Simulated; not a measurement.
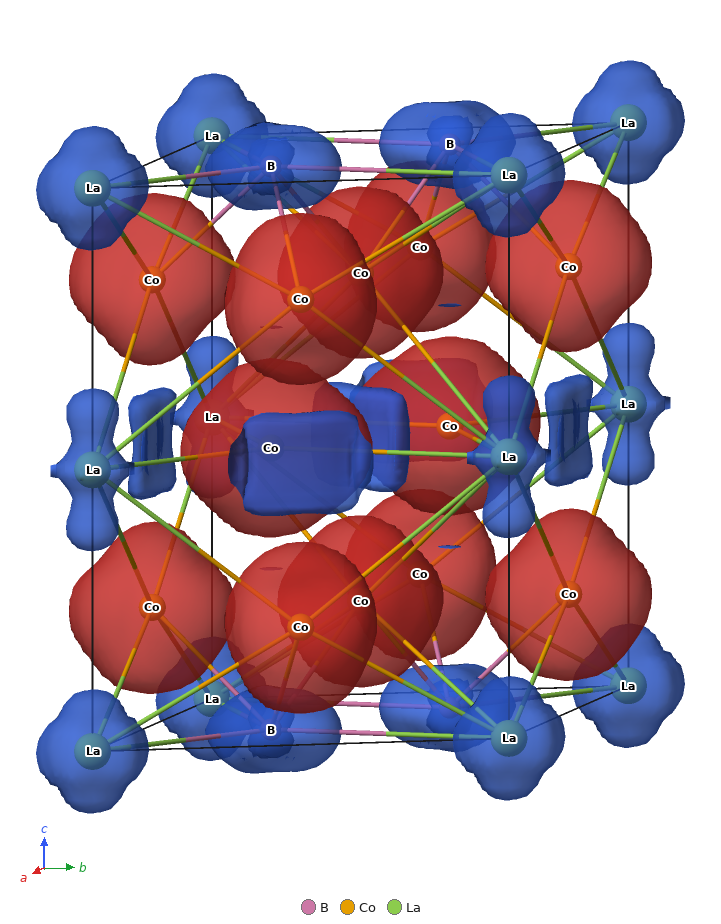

Figure 1: LaCo$_{4}$B. Isosurfaces of the spin density at +0.015 (red) and −0.015 e/Å³ (blue), seen slightly off an axis. Sticks mark near contacts.

Space group P6/mmm; a cell that goes back to a database of computed crystals (as listed there, or changed since), not necessarily the ambient phase; spin-polarised.

These are results of an electronic-structure code, DFT PBE, scalar-relativistic, plane waves, PAW, not measurements.

The density is the valence pseudo-density of a PAW calculation; it isn't the true density close to the nuclei.

**Which atoms carry the moments, and with what signs?**

The largest spin moments sit on Co: +1.7 μB (×2) and +0.7 μB (×6) in one cell of 12 atoms, with smaller moments on other sites: La (up to −0.12 μB): parallel moments (a ferromagnetic arrangement) in this solution. The cell of the calculation (12 atoms) carries 6.8 μB of net spin moment.

The PBE cell relaxation behind this (12 atoms in its input) took 2.2 min (wall time) on 8 threads of Arm Neoverse V1, with a peak memory of 1.8 GiB. The host was shared, and the program was a development build.
